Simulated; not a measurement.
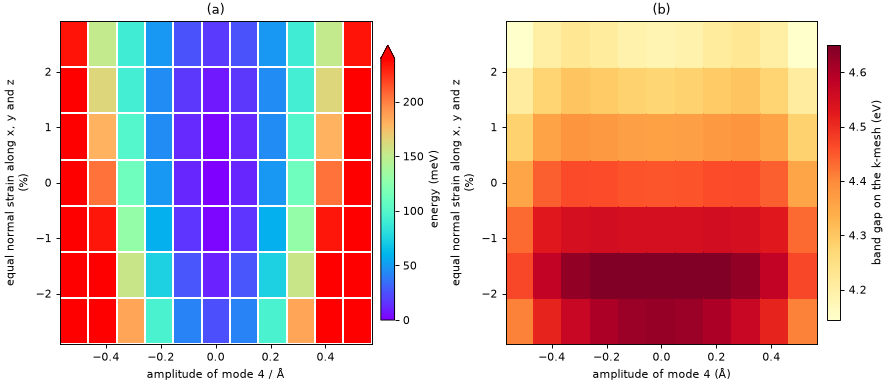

CsBr (Pm-3m, No. 221; 2 atoms in the cell). The energy is mapped over a normal mode and a strain (zone-centre modes of the 2-atom cell of this scan) (x, y and z along the cube axes). First axis: amplitude of mode 4 (69 cm⁻¹), largest displacement in the unstrained cell. Second axis: equal normal strain along x, y and z. Nothing is relaxed (the pattern is fixed in fractional coordinates). Grid: 11 × 7 points; 42 points were computed and 35 follow by symmetry. Points are written as (first, second). Energies: meV per cell, counted from the lowest grid point. All numbers below come from DFT PBEsol, scalar-relativistic, plane waves, PAW. Settings: cutoff 420 eV, k-mesh 6×6×6, gaussian smearing 0.05 eV, no spin polarisation.

Panel (a) is the energy and panel (b) the computed band gap on the k-mesh on the same grid.

Drawn: one coloured cell a grid point, one colour for all values above the top of the scale.

Question: How does the band gap on the k-mesh vary over the map, and what is it at the lowest grid point?

Answer: It runs from 4.14 eV at (−0.516 Å, 2.50 %) to 4.65 eV at (−0.103 Å, −1.67 %). At the lowest grid point, (0.000 Å, 0.00 %), it is 4.45 eV.

```tsv
second ↓, first →	−0.516	−0.413	−0.310	−0.206	−0.103	0.000	0.103	0.206	0.310	0.413	0.516
2.50	4.14	4.20	4.23	4.21	4.19	4.18	4.19	4.21	4.23	4.20	4.14
1.67	4.21	4.28	4.31	4.29	4.28	4.27	4.28	4.29	4.31	4.28	4.21
0.83	4.28	4.36	4.38	4.38	4.37	4.36	4.37	4.38	4.38	4.36	4.28
0.00	4.36	4.44	4.46	4.46	4.46	4.45	4.46	4.46	4.46	4.44	4.36
−0.83	4.43	4.53	4.55	4.55	4.55	4.55	4.55	4.55	4.55	4.53	4.43
−1.67	4.47	4.58	4.63	4.65	4.65	4.65	4.65	4.65	4.63	4.58	4.47
−2.50	4.41	4.51	4.57	4.60	4.62	4.63	4.62	4.60	4.57	4.51	4.41
```

The run behind this (2 atoms in its input) took 2.4 min on one thread of Arm Neoverse V2. Command: `dft run input.yaml --threads 1 --pin off --max-ram 2048MiB --backend cpu --events-out ev --progress --plain --runs-dir out`. The host was shared, so the time is rough. The program was a development build.
